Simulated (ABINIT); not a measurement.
System: MgO (space group Fm-3m).

Computed with ABINIT 10.8.3: plane-wave DFT, no spin polarisation; energies at scaled volumes of the given cell, shape and fractions fixed, counted from the fit's minimum, third-order Birch-Murnaghan fit. All runs: no spin polarisation.

- k mesh: 11×11×11
- occupations: Fermi–Dirac
- smearing width: 0.05 eV
- wave cutoff: 625.9 eV

Settings that differ: PBE: potentials JTH-PAW-PBE-v2.0; AM05: potentials JTH-PAW-PBE-v2.0; RPBE + D3: potentials JTH-PAW-PBE-v2.0; LDA-PZ: potentials JTH-PAW-LDA-v2.0; PBE + D3(BJ): potentials JTH-PAW-PBE-v2.0.

What does the calculation give for the energy against volume, with one curve for each functional? The cases: PBE; AM05; RPBE + D3; LDA-PZ; PBE + D3(BJ).

The fitted equilibrium volumes, smallest first, are LDA-PZ 9.051, PBE + D3(BJ) 9.333, AM05 9.426, RPBE + D3 9.567, PBE 9.643 Å³/atom. The fitted bulk moduli, smallest first, are RPBE + D3 141.8, PBE 148.6, AM05 154.1, PBE + D3(BJ) 158.4, LDA-PZ 171.5 GPa.

PBE:
```json
{"volume (Å³/atom)": "8.6681", "energy (meV/atom)": "54.66"}
{"volume (Å³/atom)": "8.8525", "energy (meV/atom)": "34.69"}
{"volume (Å³/atom)": "9.0370", "energy (meV/atom)": "19.70"}
{"volume (Å³/atom)": "9.2214", "energy (meV/atom)": "9.20"}
{"volume (Å³/atom)": "9.4058", "energy (meV/atom)": "2.82"}
{"volume (Å³/atom)": "9.5902", "energy (meV/atom)": "0.14"}
{"volume (Å³/atom)": "9.7747", "energy (meV/atom)": "0.81"}
```

AM05:
```json
{"volume (Å³/atom)": "8.6681", "energy (meV/atom)": "33.79"}
{"volume (Å³/atom)": "8.8525", "energy (meV/atom)": "18.67"}
{"volume (Å³/atom)": "9.0370", "energy (meV/atom)": "8.31"}
{"volume (Å³/atom)": "9.2214", "energy (meV/atom)": "2.21"}
{"volume (Å³/atom)": "9.4058", "energy (meV/atom)": "0.02"}
{"volume (Å³/atom)": "9.5902", "energy (meV/atom)": "1.34"}
{"volume (Å³/atom)": "9.7747", "energy (meV/atom)": "5.82"}
```

RPBE + D3:
```json
{"volume (Å³/atom)": "8.6681", "energy (meV/atom)": "44.12"}
{"volume (Å³/atom)": "8.8525", "energy (meV/atom)": "26.90"}
{"volume (Å³/atom)": "9.0370", "energy (meV/atom)": "14.34"}
{"volume (Å³/atom)": "9.2214", "energy (meV/atom)": "5.84"}
{"volume (Å³/atom)": "9.4058", "energy (meV/atom)": "1.26"}
{"volume (Å³/atom)": "9.5902", "energy (meV/atom)": "0.03"}
{"volume (Å³/atom)": "9.7747", "energy (meV/atom)": "1.92"}
```

LDA-PZ:
```json
{"volume (Å³/atom)": "8.6681", "energy (meV/atom)": "9.34"}
{"volume (Å³/atom)": "8.8525", "energy (meV/atom)": "2.41"}
{"volume (Å³/atom)": "9.0370", "energy (meV/atom)": "0.04"}
{"volume (Å³/atom)": "9.2214", "energy (meV/atom)": "1.64"}
{"volume (Å³/atom)": "9.4058", "energy (meV/atom)": "6.96"}
{"volume (Å³/atom)": "9.5902", "energy (meV/atom)": "15.58"}
{"volume (Å³/atom)": "9.7747", "energy (meV/atom)": "27.15"}
```

PBE + D3(BJ):
```json
{"volume (Å³/atom)": "8.6681", "energy (meV/atom)": "26.52"}
{"volume (Å³/atom)": "8.8525", "energy (meV/atom)": "13.36"}
{"volume (Å³/atom)": "9.0370", "energy (meV/atom)": "4.91"}
{"volume (Å³/atom)": "9.2214", "energy (meV/atom)": "0.66"}
{"volume (Å³/atom)": "9.4058", "energy (meV/atom)": "0.28"}
{"volume (Å³/atom)": "9.5902", "energy (meV/atom)": "3.36"}
{"volume (Å³/atom)": "9.7747", "energy (meV/atom)": "9.56"}
```

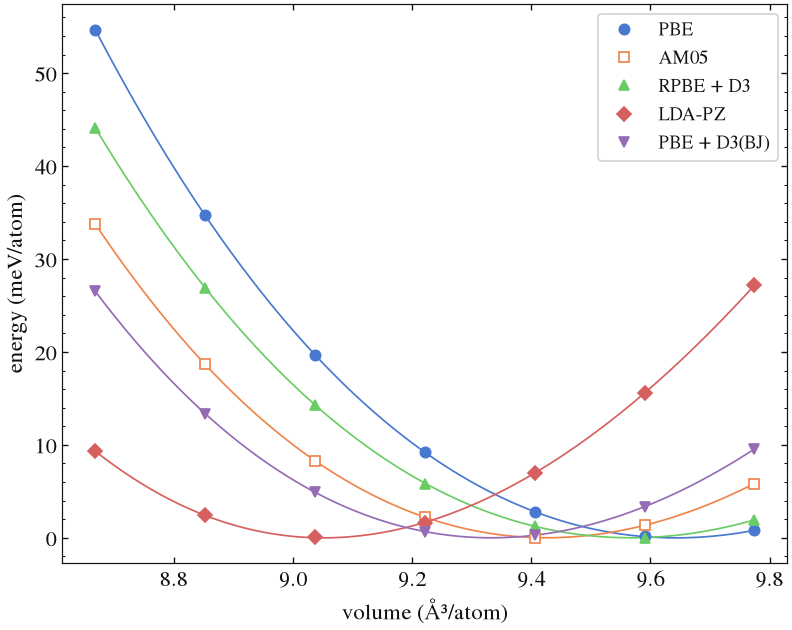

Keep in mind: pressures at fixed basis lie under the slope of the energies.

Wall times with 2 atoms in the input: PBE equation of state, 66 s; LDA-PZ equation of state, 75 s; PBE+D3(BJ) equation of state, 87 s; AM05 equation of state, 1.7 min; RPBE+D3 equation of state, 1.9 min. They ran on one thread of Arm Neoverse V1 or Intel Xeon Platinum 8488C (Sapphire Rapids). Each time covers all that its run computed. The hosts were shared, so the times are rough.
